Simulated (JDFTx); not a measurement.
**Run report: SnTe, band-structure run**

The run: band-structure run of SnTe (Fm-3m, 2 atoms in the cell). Method and program: Kohn-Sham DFT of a periodic cell, LDA, PseudoDojo-SR-LDA-0.4.1-standard, no spin polarisation (JDFTx 1.7.0 (patched build)).

The structure derives from an entry of the Crystallography Open Database.

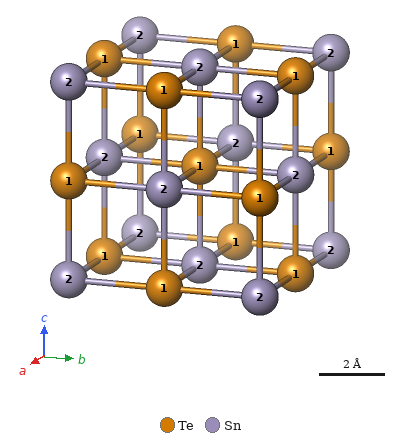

Fig. 1: The input geometry (ball-and-stick view of the cell 4 times as large as that of the calculation, set on its symmetry axes, seen slightly off an axis; atoms are numbered from 1 in the order of the input). An atom can appear more than once, as a periodic image.

## Summary

- outcome: converged
- space group (tolerance 0.01 Å): Fm-3m (225)
- electrons treated: 30
- gap on the band path: 0.11 eV
- hardware: 1 thread of Intel Xeon (Granite Rapids), 32 GiB of memory available, shared host
- wall time: 27 s
- peak memory: 0.16 GiB

## Input file
```
lattice \
    0.0000000000     5.9542435598     5.9542435598 \
    5.9542435598     0.0000000000     5.9542435598 \
    5.9542435598     5.9542435598     0.0000000000
coords-type Lattice
ion Te     0.5000000000     0.5000000000     0.5000000000 1
ion Sn     0.0000000000     0.0000000000     0.0000000000 1

ion-species pseudo/Te.upf
ion-species pseudo/Sn.upf
elec-cutoff 40 320
elec-ex-corr lda-PW
elec-smearing Fermi 0.0018374661
elec-n-bands 22
electronic-minimize nIterations 30 energyDiffThreshold 1e-06
davidson-band-ratio 1.3
forces-output-coords Cartesian
include path.kpoints
symmetries none
fix-electron-density run.$VAR

dump-name bands.$VAR
dump End Ecomponents EigStats BandEigs Kpoints Forces
```

## File path.kpoints
```
kpoint +0.0000000000 +0.0000000000 +0.0000000000 0.020000000000
kpoint +0.0714285714 +0.0000000000 +0.0714285714 0.020000000000
kpoint +0.1428571429 +0.0000000000 +0.1428571429 0.020000000000
kpoint +0.2142857143 +0.0000000000 +0.2142857143 0.020000000000
kpoint +0.2857142857 +0.0000000000 +0.2857142857 0.020000000000
kpoint +0.3571428571 +0.0000000000 +0.3571428571 0.020000000000
kpoint +0.4285714286 +0.0000000000 +0.4285714286 0.020000000000
kpoint +0.5000000000 +0.0000000000 +0.5000000000 0.020000000000
kpoint +0.5000000000 +0.0833333333 +0.5833333333 0.020000000000
kpoint +0.5000000000 +0.1666666667 +0.6666666667 0.020000000000
kpoint +0.5000000000 +0.2500000000 +0.7500000000 0.020000000000
kpoint +0.4375000000 +0.3125000000 +0.7500000000 0.020000000000
kpoint +0.3750000000 +0.3750000000 +0.7500000000 0.020000000000
kpoint +0.3281250000 +0.3281250000 +0.6562500000 0.020000000000
kpoint +0.2812500000 +0.2812500000 +0.5625000000 0.020000000000
kpoint +0.2343750000 +0.2343750000 +0.4687500000 0.020000000000
kpoint +0.1875000000 +0.1875000000 +0.3750000000 0.020000000000
kpoint +0.1406250000 +0.1406250000 +0.2812500000 0.020000000000
kpoint +0.0937500000 +0.0937500000 +0.1875000000 0.020000000000
kpoint +0.0468750000 +0.0468750000 +0.0937500000 0.020000000000
kpoint +0.0000000000 +0.0000000000 +0.0000000000 0.020000000000
kpoint +0.0833333333 +0.0833333333 +0.0833333333 0.020000000000
kpoint +0.1666666667 +0.1666666667 +0.1666666667 0.020000000000
kpoint +0.2500000000 +0.2500000000 +0.2500000000 0.020000000000
kpoint +0.3333333333 +0.3333333333 +0.3333333333 0.020000000000
kpoint +0.4166666667 +0.4166666667 +0.4166666667 0.020000000000
kpoint +0.5000000000 +0.5000000000 +0.5000000000 0.020000000000
kpoint +0.5250000000 +0.4500000000 +0.5250000000 0.020000000000
kpoint +0.5500000000 +0.4000000000 +0.5500000000 0.020000000000
kpoint +0.5750000000 +0.3500000000 +0.5750000000 0.020000000000
kpoint +0.6000000000 +0.3000000000 +0.6000000000 0.020000000000
kpoint +0.6250000000 +0.2500000000 +0.6250000000 0.020000000000
kpoint +0.5625000000 +0.2500000000 +0.6875000000 0.020000000000
kpoint +0.5000000000 +0.2500000000 +0.7500000000 0.020000000000
kpoint +0.5000000000 +0.2916666667 +0.7083333333 0.020000000000
kpoint +0.5000000000 +0.3333333333 +0.6666666667 0.020000000000
kpoint +0.5000000000 +0.3750000000 +0.6250000000 0.020000000000
kpoint +0.5000000000 +0.4166666667 +0.5833333333 0.020000000000
kpoint +0.5000000000 +0.4583333333 +0.5416666667 0.020000000000
kpoint +0.5000000000 +0.5000000000 +0.5000000000 0.020000000000
kpoint +0.4791666667 +0.4791666667 +0.5416666667 0.020000000000
kpoint +0.4583333333 +0.4583333333 +0.5833333333 0.020000000000
kpoint +0.4375000000 +0.4375000000 +0.6250000000 0.020000000000
kpoint +0.4166666667 +0.4166666667 +0.6666666667 0.020000000000
kpoint +0.3958333333 +0.3958333333 +0.7083333333 0.020000000000
kpoint +0.3750000000 +0.3750000000 +0.7500000000 0.020000000000
kpoint +0.6250000000 +0.2500000000 +0.6250000000 0.020000000000
kpoint +0.5833333333 +0.1666666667 +0.5833333333 0.020000000000
kpoint +0.5416666667 +0.0833333333 +0.5416666667 0.020000000000
kpoint +0.5000000000 +0.0000000000 +0.5000000000 0.020000000000
```

Launch command:
```bash
jdftx -c 1 -i bands.in -o bands.out
```

## The program's output
```
*************** JDFTx 1.7.0 (patched build) ***************

Input parsed successfully to the following command list (including defaults):
[... the input with its defaults ...]

---------- Initializing the Grid ----------
R =
[            0      5.95424      5.95424  ]
[      5.95424            0      5.95424  ]
[      5.95424      5.95424            0  ]
unit cell volume = 422.192
G =
[  -0.527622   0.527622   0.527622  ]
[   0.527622  -0.527622   0.527622  ]
[   0.527622   0.527622  -0.527622  ]
Minimum fftbox size, Smin = [  68  68  68  ]
Chosen fftbox size, S = [  70  70  70  ]

---------- Initializing tighter grid for wavefunction operations ----------
R =
[            0      5.95424      5.95424  ]
[      5.95424            0      5.95424  ]
[      5.95424      5.95424            0  ]
unit cell volume = 422.192
G =
[  -0.527622   0.527622   0.527622  ]
[   0.527622  -0.527622   0.527622  ]
[   0.527622   0.527622  -0.527622  ]
Minimum fftbox size, Smin = [  48  48  48  ]
Chosen fftbox size, S = [  48  48  48  ]

---------- Exchange Correlation functional ----------
Initalized Slater LDA exchange.
Initalized Perdew-Wang LDA correlation.

---------- Setting up pseudopotentials ----------
Width of ionic core gaussian charges (only for fluid interactions / plotting) set to 0

Reading pseudopotential file 'pseudo/Te.upf':
  'Te' pseudopotential, 'SLA  PW   NOGX NOGC' functional
  Generated using ONCVPSP code by D. R. Hamann
  16 valence electrons, 3 orbitals, 6 projectors, 1001 radial grid points, with lMax = 2
    4D    l: 2   occupation: 10.0   eigenvalue: -1.532468
    5S    l: 0   occupation:  2.0   eigenvalue: -0.564382
    5P    l: 1   occupation:  4.0   eigenvalue: -0.224579
  Core radius for overlap checks: 2.04 bohrs.

Reading pseudopotential file 'pseudo/Sn.upf':
  'Sn' pseudopotential, 'SLA  PW   NOGX NOGC' functional
  Generated using ONCVPSP code by D. R. Hamann
  14 valence electrons, 3 orbitals, 6 projectors, 1001 radial grid points, with lMax = 2
    4D    l: 2   occupation: 10.0   eigenvalue: -0.951956
    5S    l: 0   occupation:  2.0   eigenvalue: -0.397282
    5P    l: 1   occupation:  2.0   eigenvalue: -0.142135
  Core radius for overlap checks: 2.33 bohrs.

Initialized 2 species with 2 total atoms.

Folded 50 k-points by 1x1x1 to 50 k-points.

---------- Setting up k-points, bands, fillings ----------
No reducable k-points.
Computing the number of bands and number of electrons
Calculating initial fillings.
nElectrons:  30.000000   nBands: 22   nStates: 50

----- Setting up reduced wavefunction bases (one per k-point) -----
average nbasis = 5095.680 , ideal nbasis = 5101.452

---------- Setting up ewald sum ----------
Optimum gaussian width for ewald sums = 2.704314 bohr.
Real space sum over 1331 unit cells with max indices [  5  5  5  ]
Reciprocal space sum over 2197 terms with max indices [  6  6  6  ]

---------- Allocating electronic variables ----------
Reading n from file 'run.n' ... done
Initializing wave functions:  linear combination of atomic orbitals
Note: number of bands (22) exceeds available atomic orbitals (18)

----------- Band structure minimization -------------
Minimization will be done independently for each quantum number.

---- Minimization of quantum number:     0  [ +0.0000000 +0.0000000 +0.0000000 ]  0.040000000 ----
BandDavidson: Iter:   0  Eband: -0.069387998844644
BandDavidson: Iter:   1  Eband: -0.103494320597069  dEband: -3.410632e-02
BandDavidson: Iter:   2  Eband: -0.108661947447015  dEband: -5.167627e-03
BandDavidson: Iter:   3  Eband: -0.109492334771447  dEband: -8.303873e-04
[... 666 lines of inner loops ...]
BandDavidson: Iter:   8  Eband: -0.093307306026202  dEband: -1.744749e-06
BandDavidson: Iter:   9  Eband: -0.093308032993664  dEband: -7.269675e-07
BandDavidson: Converged (dEband<1.000000e-06)
	FillingsUpdate:  mu: +0.353561469  nElectrons: 30.000000
WARNING: these k-points are no uniform mesh, so that mu and the fillings of partly filled bands are only those of these points: take mu from the calculation that made the density or potential.

Dumping 'bands.eigStats' ...
	eMin: -1.004815 at state 7 ( [ +0.500000 +0.000000 +0.500000 ] spin 0 )
	HOMO: +0.351670 at state 39 ( [ +0.500000 +0.500000 +0.500000 ] spin 0 )
	mu  : +0.353561
	LUMO: +0.355596 at state 39 ( [ +0.500000 +0.500000 +0.500000 ] spin 0 )
	eMax: +0.776679 at state 9 ( [ +0.500000 +0.166667 -0.333333 ] spin 0 )
	HOMO-LUMO gap: +0.003926
	Optical gap  : +0.003926 at state 39 ( [ +0.500000 +0.500000 +0.500000 ] spin 0 )
Done!
```
